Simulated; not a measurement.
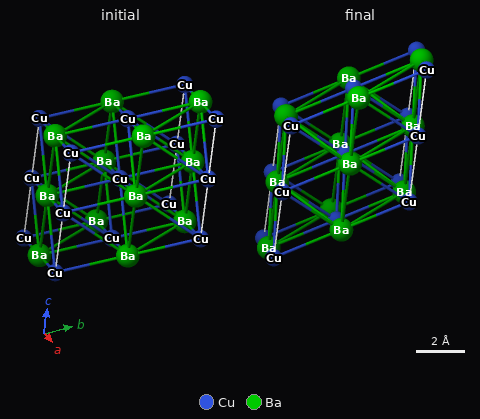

The structure of crystalline BaCu (set up in P4/mmm) before (left) and after (right) a relaxation, at one scale.

The picture is a ball-and-stick view of the cell of the calculation, seen slightly off an axis.

Case: 4 of 8 Cu sites taken by Ba, cell and atoms relaxed.

Method: DFT PBEsol, scalar-relativistic, plane waves, PAW. Set-up: plane-wave cutoff 420 eV; k-point mesh 6 × 6 × 6; occupations gaussian; smearing width 0.1 eV; no spin polarisation; cell and atoms relaxed; force threshold 0.015 eV/Å; at most 60 steps.

Q: Describe what moved and what it gained.

A: The run was cut off at its time limit before the relaxation converged, so the last structure is only a point on the way. No atom moves by more than 0.005 Å relative to the cell. The drawn cell changes as follows: a = b 6.877 → 6.613 Å (−3.8 %), c 6.877 → 7.586 Å (+10.3 %), α 60.0° → 55.0°, β 60.0° → 55.0°, γ 60.0° → 70.0°; the volume changes by −3.2 %. Some distances before and after: Ba–Ba 4.863 → 3.869 Å, Ba–Ba 3.438 → 3.793 Å, Ba–Cu 3.438 → 3.307 Å. New near contacts form, among them: Ba–Ba (4.86 → 3.87 Å). The space group stays P4/mmm (No. 123). The energy falls by 206 meV per atom in 5 geometry steps. All forces vanish by symmetry, so only the cell relaxes. Pressure: −1.69 GPa at the start and −0.01 GPa at the end. The run took 3.6 min on 1 thread of Intel(R) Xeon(R) Platinum 8488C (Sapphire Rapids), with other jobs on the host, peak memory 0.75 GiB.
